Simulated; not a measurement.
Given this structure:

```cif
data_structure
_symmetry_space_group_name_H-M 'P 1'
_symmetry_Int_Tables_number 1
_cell_length_a 11.5408
_cell_length_b 7.2117
_cell_length_c 8.5032
_cell_angle_alpha 90.000
_cell_angle_beta 132.736
_cell_angle_gamma 90.000
_cell_volume 519.81
loop_
_atom_site_label
_atom_site_type_symbol
_atom_site_fract_x
_atom_site_fract_y
_atom_site_fract_z
_atom_site_occupancy
Hf1 Hf 0.23218 0.50000 0.99488 1
Hf2 Hf 0.26782 0.00000 0.00512 1
Hf3 Hf 0.00000 0.74837 0.50000 1
Hf4 Hf 0.00000 0.25163 0.50000 1
S1 S 0.03708 0.00000 0.33430 1
S2 S 0.05067 0.50000 0.33931 1
S3 S 0.28850 0.74887 0.82882 1
S4 S 0.28850 0.25113 0.82882 1
S5 S 0.71150 0.25113 0.17118 1
S6 S 0.71150 0.74887 0.17118 1
S7 S 0.96292 0.00000 0.66570 1
S8 S 0.94933 0.50000 0.66069 1
Na1 Na 0.00000 0.00000 0.00000 1
Hf5 Hf 0.73218 0.00000 0.99488 1
Hf6 Hf 0.76782 0.50000 0.00512 1
Hf7 Hf 0.50000 0.24837 0.50000 1
Hf8 Hf 0.50000 0.75163 0.50000 1
S9 S 0.53708 0.50000 0.33430 1
S10 S 0.55067 0.00000 0.33931 1
S11 S 0.78850 0.24887 0.82882 1
S12 S 0.78850 0.75113 0.82882 1
S13 S 0.21150 0.75113 0.17118 1
S14 S 0.21150 0.24887 0.17118 1
S15 S 0.46292 0.50000 0.66570 1
S16 S 0.44933 0.00000 0.66069 1
Na2 Na 0.50000 0.50000 0.00000 1
```

Describe what this structure looks like.

The formula is NaHf4S8. The atoms follow space group C2/m (No. 12); the Bravais lattice is base-centred monoclinic. Atoms per cell: 26 (2 Na, 8 Hf, 16 S). Hf is linked to six S in a distorted octahedral arrangement at 2.46 to 2.63 Å. The coordination shell of Na holds six S in an octahedral arrangement at 2.54 to 2.57 Å. S takes three kinds of site: 4i with three Hf and one Na (2.51 to 2.63 Å to Hf, 2.57 Å to Na); 4i with three Hf in a trigonal pyramidal arrangement at 2.48 to 2.55 Å; 8j with three Hf and one Na (2.46 to 2.62 Å to Hf, 2.54 Å to Na). Some metal-metal contacts may not be counted. With all bonds counted the structure is a three-dimensional framework. Leaving out the bonds to Na, what remains is HfS2 layers parallel to (20-1).

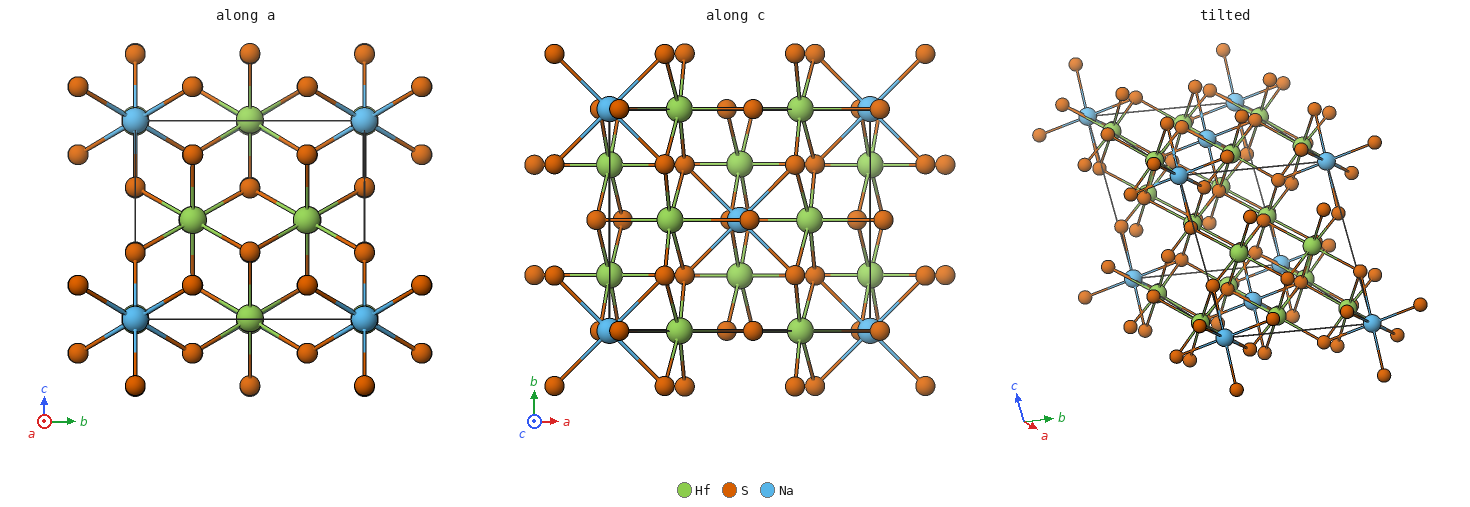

Drawn in the ball-and-stick manner and seen along the a axis, along the c axis and slightly off an axis. The edges of the conventional unit cell are marked. A few atoms beyond the faces are included.

The cell started as a structure listed in the Materials Project, repeated into a supercell with a point defect put in. Later steps of the study changed the cell or its atoms. The atoms were relaxed in a fixed cell with DFT PBE+D3(BJ), scalar-relativistic, plane waves, PAW.

A run of the PBE+D3(BJ) relaxation behind this (13 atoms in its input) took 37 s of wall time on 4 threads of Intel Xeon Platinum 8488C (Sapphire Rapids), with a peak memory of 1 GiB. The command was `dft run input.yaml --threads 4 --pin off --max-ram 8192MiB --backend cpu --events-out ev --progress --plain --runs-dir out`. The host was shared, and the program was a development build.
